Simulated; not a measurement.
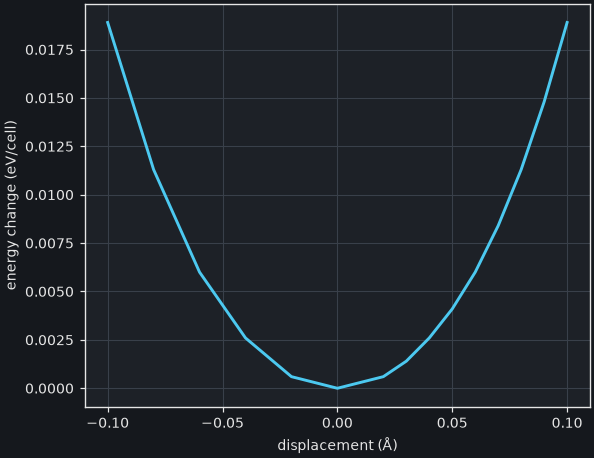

The picture above shows the energy change against displacement.

How it was computed, with an electronic-structure code: one atom of a crystal moved along a line, all else fixed, by plane-wave density functional theory with PAW datasets, free energies less that of the undisturbed cell, pressure positive in compression; scalar-relativistic. Level: PBE, no spin polarisation.

> For which of these solids was it computed?
A. Al₂O₃, R-3c (No. 167), 8.8 Å³/atom, direction [0.4973, -0.74067, 0.45177], moved atom 1
B. Rh, Fm-3m (No. 225), 13.8 Å³/atom, direction [0.70711, 0.70711, 0.0], moved atom 1
C. W₃N₄, Pm-3m (No. 221), 10.7 Å³/atom, direction [0.0, 0.0, 1.0], moved atom 4

C, W₃N₄: energy change from 0.0000 eV/cell to 0.0189 eV/cell. The others give: Al₂O₃, energy change from 0.0000 eV/cell to 0.0966 eV/cell; Rh, energy change from 0.00 eV/cell to 2.91 eV/cell.

For Rh, limits of the calculation: reference crystal is not relaxed.

Cost: 27 of the runs behind this (PBE single point; inputs of 7 to 10 atoms) took 2.5 s to 1.9 min of wall time each (median 7.7 s), on 2 threads of various Arm Neoverse and Intel Xeon processors. The hosts were shared, so the times are rough. The program was a development build.
